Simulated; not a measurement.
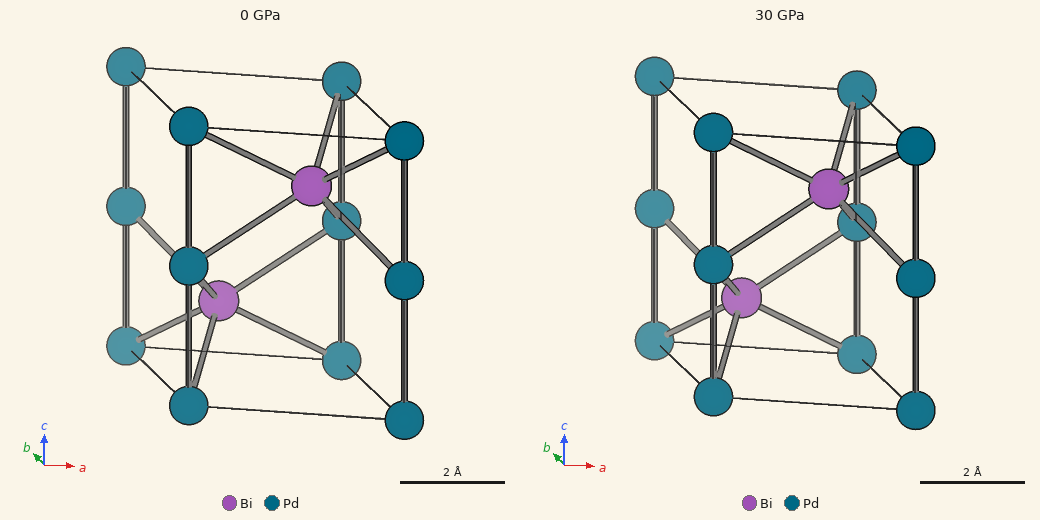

BiPd, nickel arsenide (NiAs) type, space group P6₃/mmc (No. 194), relaxed (cell and atoms) under a series of hydrostatic pressures; the conventional cell is drawn at the lowest and the highest, to one scale (sticks follow a distance rule). The start was a structure as deposited in the Crystallography Open Database. Other forms of this composition are known.

Alike in all runs: unnamed code; functional PBEsol; potentials built-in PAW; cutoff 420 eV; k mesh 7 × 7 × 5 on the run's cell of 4 atoms; occupations fermi-dirac, width 0.05 eV; no spin polarisation; no spin-orbit coupling.

| pressure (GPa) | volume (Å³/atom) | a (Å) | c (Å) |
| --- | --- | --- | --- |
| 0.0 | 22.127 | 4.271 | 5.602 |
| 2.0 | ? | ? | ? |
| 5.0 | 21.211 | 4.211 | 5.524 |
| 10.0 | 20.478 | 4.161 | 5.464 |
| 20.0 | 19.328 | 4.077 | 5.370 |
| 30.0 | 18.454 | 4.009 | 5.302 |

**Fit a third-order Birch-Murnaghan equation to the rows given and use it to fill in the volume that is left out.**

The fit gives V0 = 22.13 Å³/atom, B0 = 107 GPa and B0′ = 4.7, which puts the volume at 2.0 GPa at 21.74 Å³/atom. The run gave volume 21.734 Å³/atom; a 4.247 Å; c 5.566 Å.

**Which axis yields most up to 30 GPa?**

The a axis: a −6.1 %, c −5.4 %, against −16.6 % in volume.

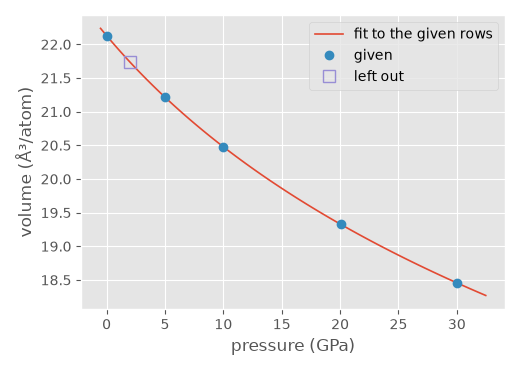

Volume against pressure, with the fit. The structure was kept in its own symmetry, so a change to another phase within this range wouldn't be seen.

Caveat: the plane-wave basis is chosen anew once the cell has moved, so the energies of steps on either side of that aren't comparable; spin-orbit coupling is left out, which matters for Bi, in volumes and forces too.

Timing: 6 timed runs behind this (PBEsol cell relaxation; inputs of 4 atoms) took 9.9 to 14 s of wall time each (median 11 s), on 2 threads of AMD EPYC 7R43 (Zen 3). Launch command: `dft run input.yaml --threads 2 --pin off --max-ram 5632MiB --backend cpu --events-out ev --progress --plain --runs-dir out`. The hosts were shared, and the program was a development build.
